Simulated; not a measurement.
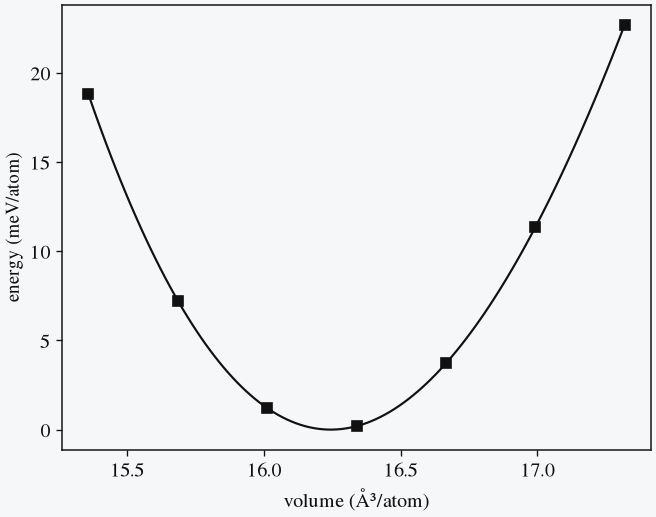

The picture above shows the energy against volume.

Computed with an electronic-structure code: plane-wave DFT, no spin polarisation; energies at scaled volumes of the given cell, shape and fractions fixed, counted from the fit's minimum, third-order Birch-Murnaghan fit. Level: PBE.

For which of these solids was it computed?
A. As, R-3m (No. 166)
B. TiAl, P4/mmm (No. 123)
C. Si, Fd-3m (No. 227)

Answer. B, TiAl: energy from 0.19 meV/atom to 22.68 meV/atom, V0 16.24 Å³/atom, B0 114 GPa. The others give: As, energy from 0.41 meV/atom to 64.28 meV/atom, V0 22.61 Å³/atom, B0 68.4 GPa; Si, energy from 0.15 meV/atom to 35.22 meV/atom, V0 20.46 Å³/atom, B0 88.9 GPa.

For As, limits of the calculation: the atomic fractions, and in a volume scan the shape, are frozen while scaling, which makes layered, chain and framework solids too stiff.

For TiAl, limits of the calculation: the atomic fractions, and in a volume scan the shape, are frozen while scaling, which makes layered, chain and framework solids too stiff.

Time and hardware: 3 timed runs behind this (PBE equation of state; inputs of 2 atoms) took 3.5 to 16 s of wall time each, on 2 threads of various Arm Neoverse and Intel Xeon processors. The hosts were shared with other jobs. The program was a development build.
